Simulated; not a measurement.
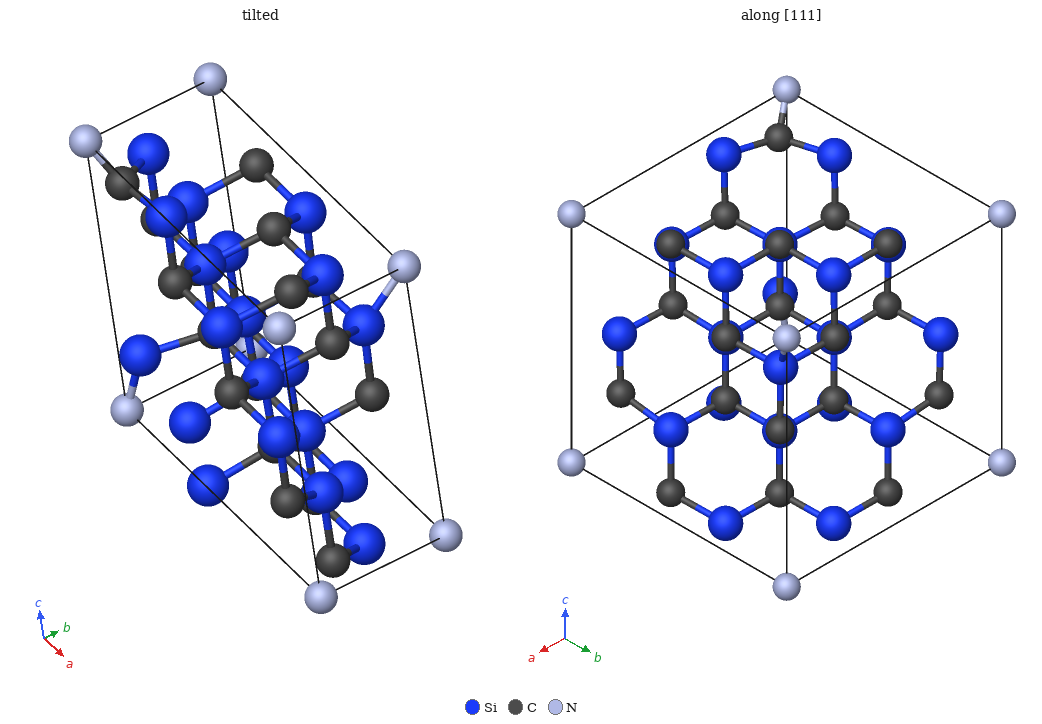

Ball-and-stick drawing of the structure, looking slightly off an axis and along [111]. Lines trace the edges of the simulation cell. Cell: a = 7.586 Å, b = 7.586 Å, c = 7.586 Å, α = 109.47°, β = 109.47°, γ = 109.47°.

- Chemical formula Si16C16N.
- Space group: P1, with no symmetry beyond the lattice.
- In the cell are 16 Si, 16 C, 1 N, which makes 1 formula unit.
- The coordination shell of N holds two Si and one C (about 1.6 to 1.8 Å to Si, 1.4 Å to C).
- The bonds build a three-dimensional framework.

It derives from a structure listed in the Materials Project, repeated into a supercell with a point defect put in. The atoms were relaxed in a fixed cell with DFT PBE, scalar-relativistic, plane waves, PAW.

Timing: the PBE relaxation behind this (33 atoms in its input) took 1.9 min of wall time on 4 threads of Intel Xeon Platinum 8488C (Sapphire Rapids), with a peak memory of 1.1 GiB. The host was shared with other jobs. The program was a development build.
